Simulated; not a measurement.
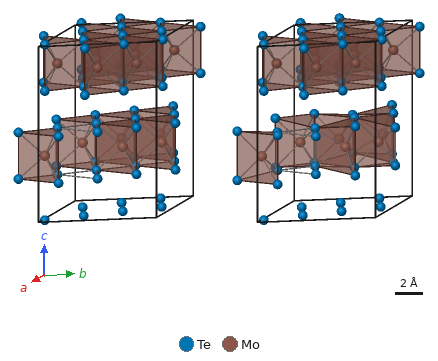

Two geometries of a defect cell of composition Te28Mo13, drawn at one scale. One is the start of a relaxation, the other its converged end. The picture is a polyhedral view of the cell of the calculation, reduced to other axes (origin shifted), seen from a free direction. Lengths and directions refer to the drawn axes.

Theory: DFT PBE+D3(BJ), scalar-relativistic, plane waves, PAW. (plane-wave cutoff 420 eV; k-point mesh 2 × 2 × 2; occupations gaussian; smearing width 0.01 eV; no spin polarisation; atoms relaxed in a fixed cell; force threshold 0.025 eV/Å; at most 45 steps)

> Which one is relaxed?

The right one is the relaxed one. Case: Mo vacancy (site d), charge +0, atoms relaxed at the host's cell. The largest moves, 0.35 Å, are those of Te atoms. By element the largest moves are Te 0.35 Å, Mo 0.29 Å. The cell doesn't change. Among the contacts that change: Te–Te 3.634 → 2.961 Å, Mo–Mo 3.497 → 3.053 Å, Te–Te 3.497 → 3.375 Å, Mo–Te 2.716 → 2.757 Å. Bond angles that change, for instance: Te–Mo–Te 84.0° → 65.0°, Te–Mo–Te 136.4° → 149.2°, Te–Mo–Te 136.4° → 147.8°. After 7 accepted moves (8 points after the start) the energy has fallen by 0.997 eV per cell of the calculation. Largest force component: 0.49 eV/Å at the start, 0.021 eV/Å at the end. 1 step only repeated the SCF at the same geometry.

The PBE+D3(BJ) relaxation behind this (41 atoms in its input) took 3.4 min (wall time) on 4 threads of Intel Xeon 6975P-C (Granite Rapids), with a peak memory of 6.2 GiB. The command was `dft run input.yaml --threads 4 --pin off --max-ram 10240MiB --backend cpu --events-out ev --progress --plain --runs-dir out`. The machine was shared, and the program was a development build.
